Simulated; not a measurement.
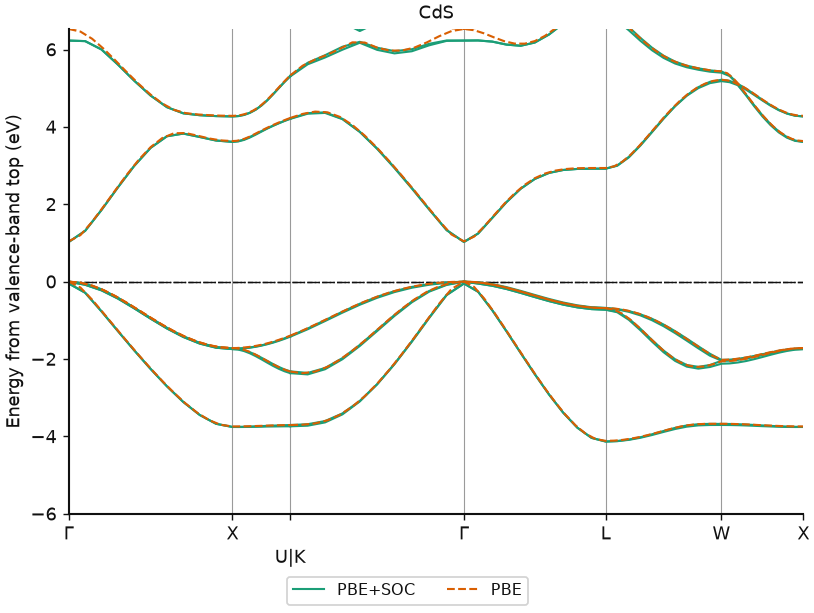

Band structures of CdS, space group F-43m, 2 atoms in the cell, by two methods on the same cell. Each is counted from its own valence-band top.

Question: How do the methods compare?

Answer: The gap hardly changes: PBE+SOC gives a gap of 1.03 eV along the path and PBE gives a gap of 1.04 eV along the path.

Settings. PBE+SOC: DFT PBE, spin-orbit coupling, plane waves, PAW, 8×8×8 k mesh, 420 eV cutoff. PBE: DFT PBE, scalar-relativistic, plane waves, PAW, no spin polarisation, 8×8×8 k mesh, 420 eV cutoff, Gaussian smearing of 0.02 eV.

Two timed runs behind this (inputs of 2 atoms) needed 20 s of wall time each, on one thread of Arm Neoverse V2. The hosts were shared with other jobs. The program was a development build.
